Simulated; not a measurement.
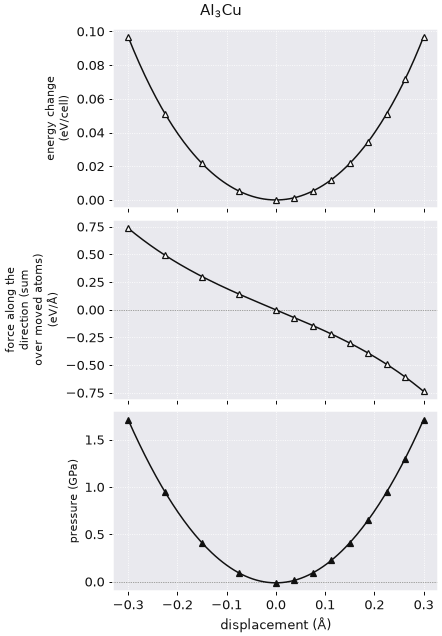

Computed with an electronic-structure code: all atoms of one element of a crystal moved along a line, all else fixed, by plane-wave density functional theory with PAW datasets, free energies less that of the undisturbed cell, pressure positive in compression; scalar-relativistic. Level: PBEsol, no spin polarisation.

- wave cutoff: 420 eV
- k mesh: 12×12×12
- occupations: Gaussian
- smearing width: 0.15 eV
- k shift: (0, 0, 0) (mesh steps)
- start: relaxed
- moved element: Al
- direction: (0.7071, 0.7071, 0) (Cartesian unit vector)

The given structure:
```
CELL_PARAMETERS angstrom
3.89235 0.00000 0.00000
0.00000 3.89235 0.00000
0.00000 0.00000 3.89235
ATOMIC_POSITIONS crystal
Al 0.00000 0.50000 0.50000
Al 0.50000 0.00000 0.50000
Al 0.50000 0.50000 0.00000
Cu 0.00000 0.00000 0.00000
```

**Figure.** Energy change, force along the direction (sum over moved atoms) and pressure against displacement for Al₃Cu, space group Pm-3m (No. 221).

The points at displacement −0.225, −0.075, 0.15 and 0.3 follow from computed ones by symmetry.

The energy rises on both sides of the starting structure, which is therefore the lowest of these points. The energy change is 0.0969 eV/cell at displacement −0.3000 Å and 0.0969 eV/cell at 0.3000 Å; the lowest computed point is at displacement 0.0000 Å (0.0000 eV/cell). The force along the direction (sum over moved atoms) falls from 0.74 eV/Å at displacement −0.3000 Å to −0.74 eV/Å at 0.3000 Å, and changes sign near 0.000 Å. The pressure goes from 1.713 GPa at displacement −0.3000 Å to 1.713 GPa at 0.3000 Å, not monotonically, with a low of −0.012 GPa at 0.0000 Å. The harmonic force constant k (E = k x²/2 near the start) is 1.86 eV/Å².

Time and hardware: 9 of the runs behind this (PBEsol single point; inputs of 4 atoms) needed 2.3 to 12 s of wall time each (median 9.4 s), on one thread of AMD EPYC 9R45 (Zen 5). Launch command: `dft run input.yaml --threads 1 --pin off --max-ram 2560MiB --backend cpu --events-out ev --progress --plain --runs-dir out`. The hosts were shared, and the program was a development build.
